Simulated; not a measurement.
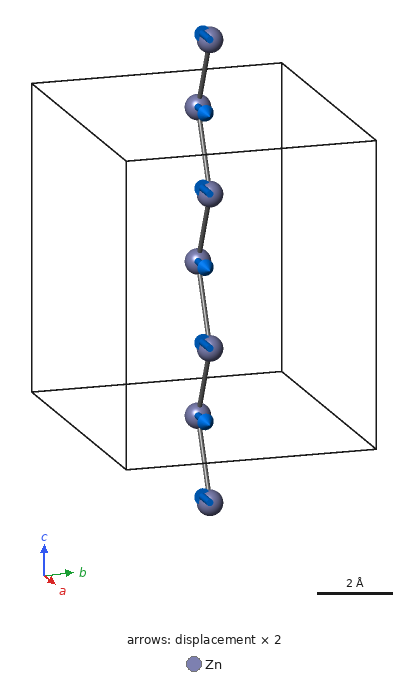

A relaxation of a wire of composition Zn. The starting structure is drawn; blue arrows show the displacements (the part carried along by the change of the cell is left out), 2 times their true length.

The picture is a ball-and-stick view of the 2 repeat of the cell, with the vacuum cut short, seen slightly off an axis.

Case: zigzag chain of atoms.

Theory: DFT PBE, scalar-relativistic, plane waves, PAW.

The input:
```yaml
crystal:
  lattice:
    - [10.1, 0.0, 0.0]
    - [0.0, 9.3, 0.0]
    - [0.0, 0.0, 4.2659830603]
  atoms:
    - { symbol: Zn, position: [0.4472031799, 0.5, 0.0], spin: 0.5 }
    - { symbol: Zn, position: [0.5527968201, 0.5, 0.5], spin: 0.5 }
basis:
  ecutwfc: 420
kpoints:
  mp_grid: { grid: [1, 1, 15] }
hamiltonian:
  xc: pbe
scf:
  occupations: { method: gaussian, width: 0.05 }
output:
  forces: true
  stress: true
  eigenvalues: true
  populations: true
  write_density: true
  write_potential: true
  elf: true
  volumetric_format: npy
magnetization:
  spin_polarized: true
relax:
  adjacent_minimum: "off"
  f_tol: 0.01
  max_steps: 45
  cell: { fix: [a, b, alpha, beta, gamma], stress_tol: 0.03 }
```

Command:
```bash
dft run input.yaml --threads 2 --pin off --max-ram 5120MiB --backend cpu --events-out ev --progress --plain --runs-dir out
```

Q: What happened in the run?

A: After 15 accepted moves (18 points after the start) the energy has fallen by 0.278 eV per cell of the calculation. Largest force component: 0.66 eV/Å at the start, 0.00055 eV/Å at the end. The line search rejected the trial step at point 12 of the run, counted from 0. At 2 points the geometry stayed and the basis and grid were re-selected for the new cell (energy shift of 19.1 meV per cell of the calculation at most each time). The largest moves relative to the layer's centre, 0.53 Å, are those of Zn1 and Zn2. Along the periodic axis the drawn cell goes c 8.532 → 10.189 Å (+19.4 %). Some distances before and after: Zn1–Zn2 2.385 → 2.547 Å. Among the angles between lasting bonds that change: Zn2–Zn1–Zn2 126.9° → 179.9°. The program noted that the starting moments weren't kept. The run may lie on a higher electronic state than the lowest, so the end point isn't shown to be the ground-state structure. The run took 4.1 min on 2 threads of Arm Neoverse N1 (shared host), peak memory 0.71 GiB.

Limits of the set-up: the k-point mesh may be coarse for a cell with partly filled bands.
